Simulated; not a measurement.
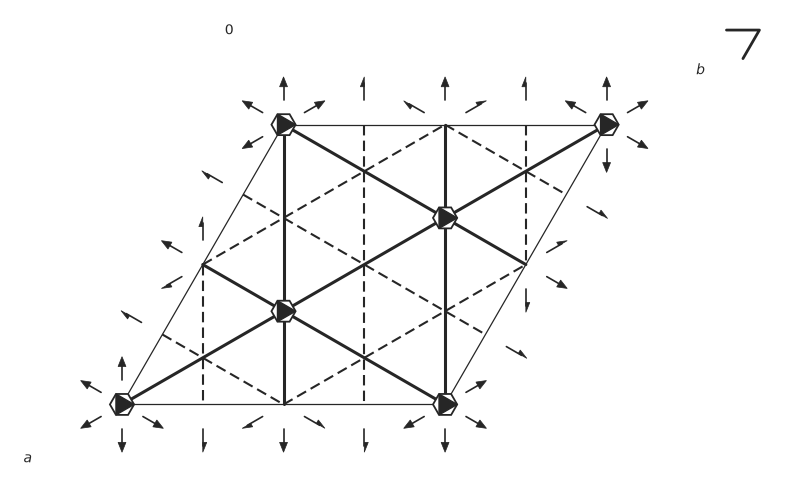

Symmetry elements of a space group, projected down c, computed from the operations of a computed or model structure of composition Te2W.

Symbols follow the International Tables: origin at the upper left, the third axis towards the viewer; heavy, dashed, dotted, dash-dotted and dash-dot-dot lines are mirror, in-plane glide, out-of-plane glide, diagonal (n; with arrows d) and double (e) glide planes seen edge on; arrows at the rim are 2 (full head) and 2₁ (half head) axes in the plane; the corner sign is a plane parallel to the page; fractions are heights. Handed screw axes carry their printed symbol instead of tails.

Give the Hermann–Mauguin symbol and number.

P-6m2 (No. 187); primitive hexagonal, point group -6m2, 12 general positions a cell.

List the elements shown.

−6 axes along c at (0, 0), (1/3, 2/3), (2/3, 1/3); mirror planes holding c and [1 2 0] or [2 1 0] or [−1 1 0]; in-plane glide planes holding c and [1 2 0] or [2 1 0] or [−1 1 0]; a mirror plane normal to c at height 0; 2 axes along [1 2 0] at height 0; 2 axes along [2 1 0] at height 0; 2 axes along [−1 1 0] at height 0; 2₁ axes along [1 2 0] at height 0; 2₁ axes along [2 1 0] at height 0; 2₁ axes along [−1 1 0] at height 0. Heights repeat every half period; positions are (a, b) fractions, modulo 1.

Timing: the PBE+D3(BJ) fixed-volume relaxation behind this (3 atoms in its input) took 97 s (wall time) on one thread of Intel Xeon Platinum 8375C (Ice Lake). Launch command: `dft run input.yaml --threads 1 --pin off --max-ram 2560MiB --backend cpu --events-out ev --progress --plain --runs-dir out`. The host was shared, so the time is rough. The program was a development build.
